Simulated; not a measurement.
Run report: Si, single-point calculation

Si (slab, 4 atoms in the cell), computed with DFT PBE, scalar-relativistic, plane waves, PAW, PAW set soft_1, no spin polarisation.

The structure derives from an entry of the Crystallography Open Database. Figures and captions count atoms from 1; the log counts them from 0 in places.

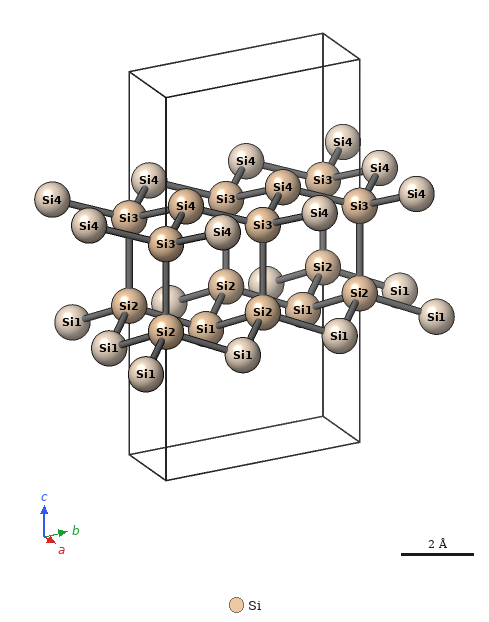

Fig. 1: The structure (ball-and-stick view of the 1 × 2 repeat of the cell, with the vacuum cut short, seen slightly off an axis; neighbours outside the cell are drawn fainter; atoms are numbered from 1 in the order of the input). Near neighbours in the crystal (not all of them lie inside the picture): Si has 3 Si at 2.33 to 2.37 Å; Si has 4 Si at 2.33 to 2.50 Å.

### Input file
```yaml
crystal:
  lattice:
    - [3.8675355669, 0.0, 0.0]
    - [-1.9337677835, 3.349384051, 0.0]
    - [0.0, 0.0, 19.4372966526]
  atoms:
    - { symbol: Si, position: [0.3333333333, 0.6666666667, 0.2057899342] }
    - { symbol: Si, position: [0.0, 0.0, 0.2464055305] }
    - { symbol: Si, position: [0.0, 0.0, 0.3748662342] }
    - { symbol: Si, position: [0.6666666667, 0.3333333333, 0.4083539391] }
basis:
  ecutwfc: 420
kpoints:
  mp_grid: { grid: [9, 9, 1] }
hamiltonian:
  xc: pbe
  pseudopotentials: { kind: paw, paw: { folder: soft_1 } }
scf:
  occupations: { method: gaussian, width: 0.05 }
output:
  forces: true
  eigenvalues: true
efield:
  axis: 3
  dipole_correction: true
  ramp_width: 0.04
```

Hardware: 1 thread of Intel Xeon (Granite Rapids), 32 GiB of memory available, shared host.

Command:
```bash
dft run input.yaml --threads 1 --pin off --max-ram 3072MiB --backend cpu --events-out ev --progress --plain --runs-dir out
```

### Output
```
Engine: dft, x86_64-unknown-linux-gnu
Pseudopotentials: kind: paw
Pseudopotential: Si, paw, valence charge 4, recommended cutoff 420 eV (normal), [file]
Functional definition: PBE
  parameter kappa = 0.804
  parameter beta = 0.06672455060314922
  exchange = pbe_x(kappa = kappa, mu = beta*pi^2/3)
  correlation = pbe_c(beta = beta)
Crystal: 4 atoms, lattice volume = 251.788 Å³
Basis set: ecut = 420 eV, 4949 PW (Γ), exchange–correlation on 54×54×270 points (8 copies of the dense FFT grid, shifted against one another)
Bands: 12, of which v1, the nominal top of the filled ones, is band 8 counted from 1 (7 counted from 0)
Symmetry: 6 space group operations
Space group: P3m1 (ITA 156), of the structure as read, at distance tolerance 6.3e-5 Å
k-points: 12 of 81 (time reversal used)
Non-local potential: Si, projectors of the file, l = 0: 2, l = 1: 2, l = 2: 1
PAW form: soft (Blöchl's): semilocal exchange-correlation on the pseudo side does not see the compensation charge
PAW one-centre angular grid: Si, 110 points (default); XC on 64 Gauss nodes
Initial density: superposition of atomic densities (neutral atoms: chi_scale 0, normalization atom)
Initial wavefunctions: pseudopotential atomic-orbital guess
Functional: x = pbe(κ = 0.804, μ = 0.2195149727645171), c = pbe(β = 0.06672455060314922)
SCF iter   1: F=—  HF=-2541.644970 eV  |F-HF|=—  |Δ(HF+E_count)|=         —  Δρ=2.38e-2  dr2=1.87e0  ethr=3.10e-3  p=0.000 e·Å  D=2.16e-8 V/Å  ΔV_dip=-0.00 eV  dr2_dipole=2.97e-2  V_vac-E_F(+/−)=6.19/6.19 eV  ⟨swp⟩=10.1  Hψ=1397  notcnv=0
efield: sawtooth ramp at fractional position 0.7871 (placed from the atoms, in the widest stretch of the axis that holds none; the zero of the levels goes with the place), width 0.0400; the density the first Hamiltonian is built on has a dipole p = 0.000 e·Å; the dipole correction subtracts the counter field D = 2.16e-8 V/Å, which shifts the + side's vacuum level by -0.00 eV against the − side's; the planar-averaged density in the ramp window peaks in size at 1.0e-7 e/Å³
preconditioner: auto → LDOS  [insulator: Δε(μ)=0.292 eV  Ē_g=7.311 eV  σ=0.050 eV  W_gap=0.63  n_scr=10 (ndim 8)  ℏωp=9.4 eV  f_vac=0.549  D(μ)=1.87/eV (n_scr^D=6)  ε∞_Penn≈2.6  β→1.0]
SCF iter   2: F=—  HF=-2541.180585 eV  |F-HF|=—  |Δ(HF+E_count)|=   4.64e-1  Δρ=5.59e-3  dr2=1.19e-1  ethr=3.10e-3  p=0.017 e·Å  D=1.22e-2 V/Å  ΔV_dip=-0.24 eV  dr2_dipole=1.30e-2  V_vac-E_F(+/−)=4.90/5.14 eV  ⟨swp⟩=3.0  Hψ=441  notcnv=0
SCF iter   3: F=—  HF=-2541.177627 eV  |F-HF|=—  |Δ(HF+E_count)|=   2.96e-3  Δρ=1.55e-3  dr2=1.93e-2  ethr=7.42e-4  p=0.010 e·Å  D=7.44e-3 V/Å  ΔV_dip=-0.14 eV  dr2_dipole=1.51e-3  V_vac-E_F(+/−)=4.93/5.07 eV  ⟨swp⟩=2.9  Hψ=299  notcnv=0
SCF iter   4: F=—  HF=-2541.173561 eV  |F-HF|=—  |Δ(HF+E_count)|=   4.07e-3  Δρ=3.49e-4  dr2=1.32e-3  ethr=1.21e-4  p=0.011 e·Å  D=7.65e-3 V/Å  ΔV_dip=-0.15 eV  dr2_dipole=1.51e-6  V_vac-E_F(+/−)=4.88/5.02 eV  ⟨swp⟩=2.8  Hψ=300  notcnv=0
SCF iter   5: F=—  HF=-2541.173561 eV  |F-HF|=—  |Δ(HF+E_count)|=   6.03e-8  Δρ=1.45e-4  dr2=1.11e-4  ethr=8.26e-6  p=0.010 e·Å  D=7.41e-3 V/Å  ΔV_dip=-0.14 eV  dr2_dipole=1.27e-5  V_vac-E_F(+/−)=4.83/4.97 eV  ⟨swp⟩=2.2  Hψ=214  notcnv=0
SCF iter   6: F=—  HF=-2541.173588 eV  |F-HF|=—  |Δ(HF+E_count)|=   2.72e-5  Δρ=5.33e-5  dr2=2.33e-5  ethr=6.94e-7  p=0.010 e·Å  D=6.89e-3 V/Å  ΔV_dip=-0.13 eV  dr2_dipole=5.16e-6  V_vac-E_F(+/−)=4.81/4.95 eV  ⟨swp⟩=2.4  Hψ=237  notcnv=0
SCF iter   7: F=—  HF=-2541.173604 eV  |F-HF|=—  |Δ(HF+E_count)|=   1.62e-5  Δρ=1.61e-5  dr2=1.57e-6  ethr=1.46e-7  p=0.010 e·Å  D=6.85e-3 V/Å  ΔV_dip=-0.13 eV  dr2_dipole=1.34e-7  V_vac-E_F(+/−)=4.81/4.94 eV  ⟨swp⟩=1.8  Hψ=201  notcnv=0
SCF iter   8: F=-2541.173605 eV  HF=-2541.173605 eV  |F-HF|=4.00e-9  |Δ(HF+E_count)|=   3.94e-7  Δρ=2.56e-6  dr2=3.43e-8  ethr=6.25e-10  p=0.009 e·Å  D=6.78e-3 V/Å  ΔV_dip=-0.13 eV  dr2_dipole=3.40e-9  V_vac-E_F(+/−)=4.81/4.94 eV  ⟨swp⟩=6.8  Hψ=1025  notcnv=0
SCF 1 converged in 8 iterations: F = -2541.173605 eV  dr2 = 3.43e-8
  greatest PAW one-centre occupation: 0.658 electrons in one spin orbital (limit 2), on the Si atom at site 0 (counted from 0), in its partial waves of l = 0
```

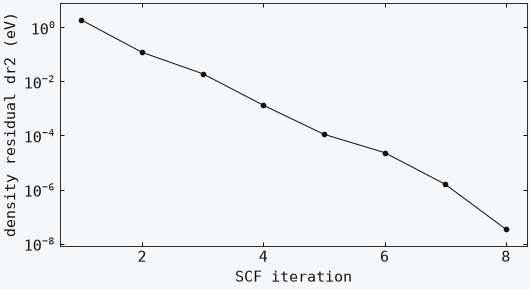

Fig. 2: Convergence of the self-consistent field: density residual dr2 against the SCF iteration. The residual falls at every step.

```
SCF converged after 8 iterations
Free energy (F): -2541.173605 eV
Harris-Foulkes:  -2541.173605 eV  (|F-HF|=4.00e-9)
Internal energy: -2541.171556 eV  (E = F + TS)
E sigma→0 (E₀):  -2541.172580 eV
Entropy (-TS):   -0.002049 eV (-0.512 meV/atom)
Fermi energy:    -1.381066 eV
Dipole field:    D = 0.006846 V/Å  (p = 0.009526 e·Å, saw-weighted, corrected)
Work function:   Φ+ = 4.8101 eV   Φ− = 4.9432 eV
Levels:          The Fermi level and band energies are counted from a zero that moves with the ramp; work functions are not
--- Per-component energies (eV) ---
  E_band       = -95.136779
  E_kinetic    = 156.603362
  E_local      = -2849.119439  (includes V_loc(G=0)·N_el)
  E_nonlocal   = 90.867193
  E_hartree    = 1349.198983
  E_xc         = -222.560381
  E_vxc        = -186.416405  (∫ρ·V_xc dr)
  E_paw        = -2045.323870  (= ΣΔE_a)
  E_vpaw       = -5.465275  (= ΣTr[D̂ρ^β])
  E_aug_tail   = 0.000159  (compensation charges beyond the density's cutoff)
  E_efield     = 0.000033  (sawtooth field / dipole correction)
  E_vefield    = -0.003729  (∫n·V_field dr)
  E_ewald      = 979.162404
  E_smearing   = -0.002049  (= −TS)
  E_closure    = -0.000000  (closes the sum)
  Σ components = -2541.173605   (vs F -2541.173605, Δ=0.00e0)
--- Forces (eV/Å), atoms counted from 1 ---
  atom   1  Si    -0.00000000    -0.00000000     0.61633462
  atom   2  Si     0.00000000     0.00000000    -0.61816215
  atom   3  Si    -0.00000000    -0.00000000     0.00064525
  atom   4  Si     0.00000000     0.00000000     0.00109234
  max |Σ_I F_I| component: 8.99e-5 eV/Å
--- Band table (eV; the first three rows and the last of 12) ---
  k-point 0: bands = ["-12.5248", "-11.3878", "-6.2484", "-2.7827", "-2.2479", "-2.2479", "-1.5268", "-1.5268", "-0.1029", "0.9234", "1.3711", "1.8985"]
  k-point 1: bands = ["-12.3832", "-11.2455", "-6.1904", "-3.2714", "-2.8622", "-2.5226", "-2.3187", "-1.7455", "0.0385", "1.2765", "1.6123", "2.2955"]
  k-point 2: bands = ["-11.9650", "-10.8257", "-6.2535", "-4.7237", "-4.1597", "-3.0365", "-2.2049", "-2.1990", "-0.3521", "0.8881", "1.3405", "3.1879"]
  k-point 11: bands = ["-9.7208", "-8.8195", "-8.4331", "-7.9916", "-5.4288", "-5.0165", "-3.4966", "-1.4216", "-1.3775", "1.8127", "2.6281", "2.6625"]
```

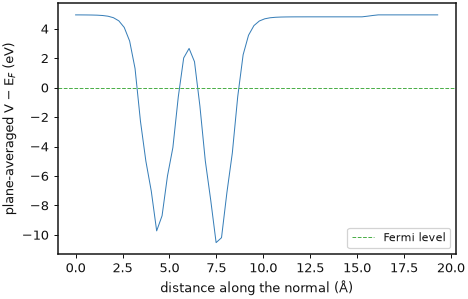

Fig. 3: Plane average of the electrostatic potential energy of an electron across the cell, from the Fermi level. The vacuum level lies 4.81 eV above the Fermi level on the upper side and 4.94 eV on the lower.

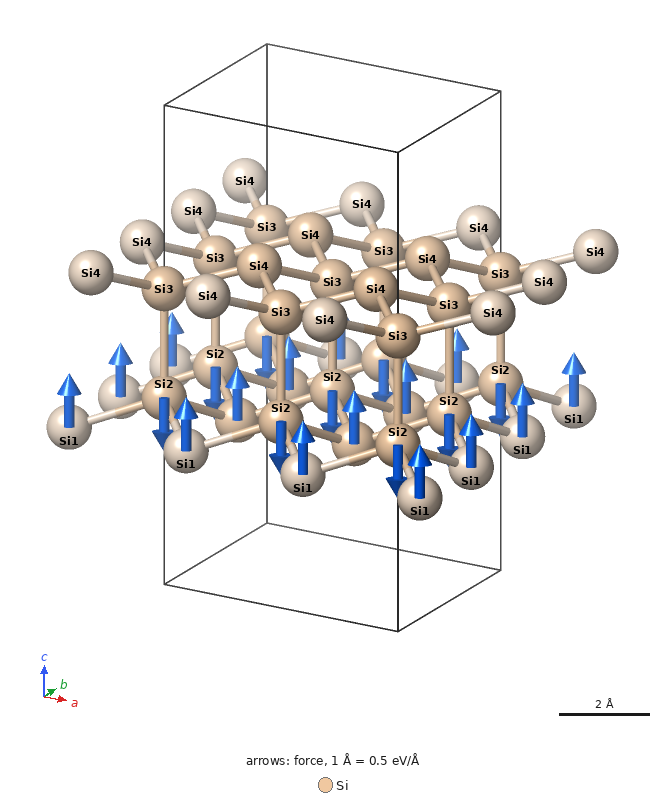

Fig. 4: Forces on the atoms as blue arrows (ball-and-stick view of the 2 × 2 repeat of the cell, with the vacuum cut short, seen slightly off an axis; neighbours outside the cell are drawn fainter; atoms are numbered from 1 in the order of the input); the smallest are left out. The largest act on Si1, Si2 (0.62 eV/Å). The geometry is not a stationary point of this energy.

### Summary

- outcome: converged
- electrons treated: 16
- free energy: −2541.1736 eV
- vacuum level above the Fermi level, top face: 4.81 eV
- vacuum level above the Fermi level, bottom face: 4.94 eV
- Fermi energy: −1.381 eV
- gap on the k-point mesh: 0.04 eV
- vacuum level above the Fermi level (upper face): 4.81 eV
- largest force (length of the vector): 0.618 eV/Å
- wall time: 1.9 s
- peak memory: 0.39 GiB
